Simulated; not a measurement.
# Energy of Ti3Al along a shift of atoms along one path

System: Ti3Al (P1, 8 atoms in the cell).
Method: DFT PBE, scalar-relativistic, plane waves, PAW, no spin polarisation.

The 7 runs differ only in the geometry, by a shift of atoms along one path in a fixed cell. The shift s is measured from run 4: Ti1 moves along the Cartesian direction (−0.70, −0.42, −0.58). The structure derives from an entry of the Crystallography Open Database.

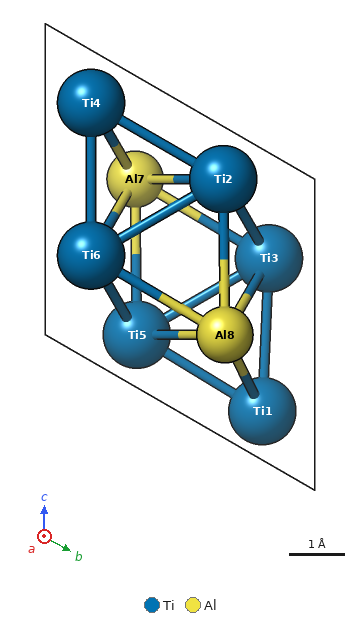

Figure 1. The structure of run 4 (ball-and-stick view of the cell of the calculation, set on other vectors, along the a axis; atoms are numbered from 1 in the order of the input). An atom can appear more than once, as a periodic image.

## Input of run 4
```yaml
crystal:
  lattice:
    - [5.755338447, 0.0, 0.0]
    - [-2.8776692235, 4.9842693025, 0.0]
    - [0.0, 0.0, 4.6541380974]
  atoms:
    - { symbol: Ti, position: [0.8056394941, 0.1571542162, 0.2313968551] }
    - { symbol: Ti, position: [0.6604227485, 0.8302113742, 0.75] }
    - { symbol: Ti, position: [0.8302113742, 0.6604227485, 0.25] }
    - { symbol: Ti, position: [0.1697886258, 0.8302113742, 0.75] }
    - { symbol: Ti, position: [0.3395772515, 0.1697886258, 0.25] }
    - { symbol: Ti, position: [0.1697886258, 0.3395772515, 0.75] }
    - { symbol: Al, position: [0.3333333333, 0.6666666667, 0.25] }
    - { symbol: Al, position: [0.6666666667, 0.3333333333, 0.75] }
basis:
  ecutwfc: 420
kpoints:
  mp_grid: { grid: [12, 12, 8] }
hamiltonian:
  xc: pbe
scf:
  occupations: { method: gaussian, width: 0.15 }
output:
  forces: true
  stress: true
  eigenvalues: true
```

Command:
```bash
dft run input.yaml --threads 2 --pin off --max-ram 5120MiB --backend cpu --events-out ev --progress --plain --runs-dir out
```

Run 3 differs from it as follows:
```diff
-    - { symbol: Ti, position: [0.8056394941, 0.1571542162, 0.2313968551] }
+    - { symbol: Ti, position: [0.8793551345, 0.195057445, 0.2872062897] }
```

## Results, with one run withheld

| run | shift s of Ti1 (Å) | free energy per atom, from the lowest run given (meV) | pressure (GPa) | force along the path (eV/Å) |
| --- | --- | --- | --- | --- |
| 1 | −0.7500 | 161.14 | 3.20 | 4.705 |
| 2 | −0.6000 | 84.21 | 1.95 | 3.484 |
| 3 | −0.4500 | ? | ? | ? |
| 4 | 0.0000 | 0.00 | 0.27 | −1.133 |
| 5 | 0.1500 | 32.77 | 0.95 | −2.374 |
| 6 | 0.3000 | 88.74 | 2.02 | −3.566 |
| 7 | 0.4500 | 164.49 | 3.31 | −4.448 |

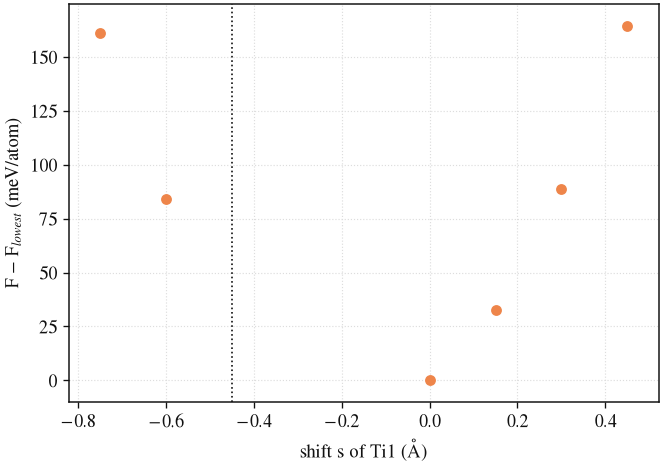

Figure 2. Free energy per atom of the runs given; the dotted line marks run 3.

Fit the runs given and predict run 3.

A cubic polynomial in the coordinate, fitted to the 6 runs given, misses them by at most 0.54 meV per atom. With x = s + 0.0750, it reads F = −8.933 + 79.432 x + 483.81 x² − 10.53 x³ (meV per atom). At run 3 it gives 29.87 meV per atom, and the run itself gives 30.62. The slope of the fit gives a force −dF/ds of 2.303 eV/Å along the path (summed over the atoms that move), and the printed forces give 2.241 eV/Å. The fit has its minimum at s = −0.1569 Å. The fit misses that run by 0.75 meV per atom.

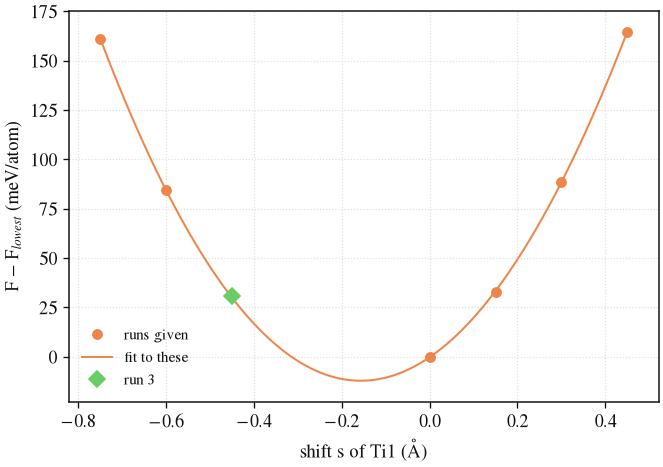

Figure 3. The fit and the withheld run.

## Output, shortened to warnings, some set-up lines, iterations and results (run 3)
```
Basis set: ecut = 420 eV, 2667 PW (Γ), exchange–correlation on 80×80×64 points (8 copies of the dense FFT grid, shifted against one another)
Symmetry: 1 space group operations
k-points: 580 of 1152 (time reversal used)
Initial density: superposition of atomic densities (neutral atoms: chi_scale 0, normalization atom), corrected by the library's trained network
[...]
SCF iter   1: F=—  HF=-16074.950114 eV  |F-HF|=—  |Δ(HF+E_count)|=         —  Δρ=4.84e-3  dr2=2.12e-2  ethr=1.77e-3  ⟨swp⟩=6.2  Hψ=109470  notcnv=0
SCF iter   2: F=—  HF=-16074.948809 eV  |F-HF|=—  |Δ(HF+E_count)|=   1.30e-3  Δρ=2.86e-3  dr2=8.53e-3  ethr=2.72e-5  ⟨swp⟩=1.9  Hψ=34901  notcnv=0
SCF iter   3: F=—  HF=-16074.948276 eV  |F-HF|=—  |Δ(HF+E_count)|=   5.33e-4  Δρ=7.07e-4  dr2=7.39e-4  ethr=1.09e-5  ⟨swp⟩=2.0  Hψ=34494  notcnv=0
SCF iter   4: F=—  HF=-16074.948150 eV  |F-HF|=—  |Δ(HF+E_count)|=   1.26e-4  Δρ=1.78e-4  dr2=5.21e-5  ethr=9.48e-7  ⟨swp⟩=2.3  Hψ=40606  notcnv=0
SCF iter   5: F=—  HF=-16074.948235 eV  |F-HF|=—  |Δ(HF+E_count)|=   8.50e-5  Δρ=5.35e-5  dr2=4.94e-6  ethr=6.68e-8  ⟨swp⟩=2.2  Hψ=34543  notcnv=0
SCF iter   6: F=—  HF=-16074.948234 eV  |F-HF|=—  |Δ(HF+E_count)|=   1.08e-6  Δρ=1.40e-5  dr2=2.79e-7  ethr=6.33e-9  ⟨swp⟩=2.0  Hψ=35917  notcnv=0
SCF iter   7: F=-16074.948234 eV  HF=-16074.948234 eV  |F-HF|=1.29e-8  |Δ(HF+E_count)|=   7.94e-8  Δρ=3.49e-6  dr2=2.02e-8  ethr=1.28e-10  ⟨swp⟩=8.7  Hψ=101794  notcnv=0
SCF 1 converged in 7 iterations: F = -16074.948234 eV  dr2 = 2.02e-8
SCF converged after 7 iterations
Free energy (F): -16074.948234 eV
Harris-Foulkes:  -16074.948234 eV  (|F-HF|=1.29e-8)
Internal energy: -16074.881353 eV  (E = F + TS)
E sigma→0 (E₀):  -16074.914793 eV
Entropy (-TS):   -0.066881 eV (-8.360 meV/atom)
Fermi energy:    12.151501 eV
--- Per-component energies (eV) ---
  E_band       = -972.447744
  E_kinetic    = 1684.361260
  E_local      = -5665.342966  (includes V_loc(G=0)·N_el)
  E_nonlocal   = 71.297647
  E_hartree    = 2382.003635
  E_xc         = -665.960001
  E_vxc        = -791.786333  (∫ρ·V_xc dr)
  E_paw        = -7222.032429  (= ΣΔE_a)
  E_vpaw       = -1034.984249  (= ΣTr[D̂ρ^β])
  E_aug_tail   = 0.000689  (compensation charges beyond the density's cutoff)
  E_ewald      = -6659.209188
  E_smearing   = -0.066881  (= −TS)
  E_closure    = -0.000000  (closes the sum)
  Σ components = -16074.948234   (vs F -16074.948234, Δ=0.00e0)
--- Forces (eV/Å), atoms counted from 1 ---
  atom   1  Ti    -1.58378657    -1.19950718    -1.08807886
  atom   2  Ti     0.13830169     0.15632654     0.19592340
  atom   3  Ti     0.32840666     0.10372068     0.08948331
  atom   4  Ti    -0.27506975    -0.16561363    -0.12255380
  atom   5  Ti     0.51971211     0.25983950     0.07701521
  atom   6  Ti     0.40298339     0.28266063     0.58291315
  atom   7  Al     0.37586270     0.59565868     0.05208921
  atom   8  Al     0.09360553    -0.03307879     0.21321701
  max |Σ_I F_I| component: 1.57e-5 eV/Å
--- Stress (GPa, compression-positive) ---
        0.882466       1.383524      -0.251015
        1.383524       0.982364       0.499128
       -0.251015       0.499128       0.928722
  P = ⅓ Tr σ = 0.9312 GPa (9.312 kbar)
```

Run times: 7 timed runs behind this (PBE single point; inputs of 8 atoms) took 55 to 88 s of wall time each (median 72 s), on 2 threads of virtual AMD Turin (Zen 5). The hosts were shared, and the program was a development build.
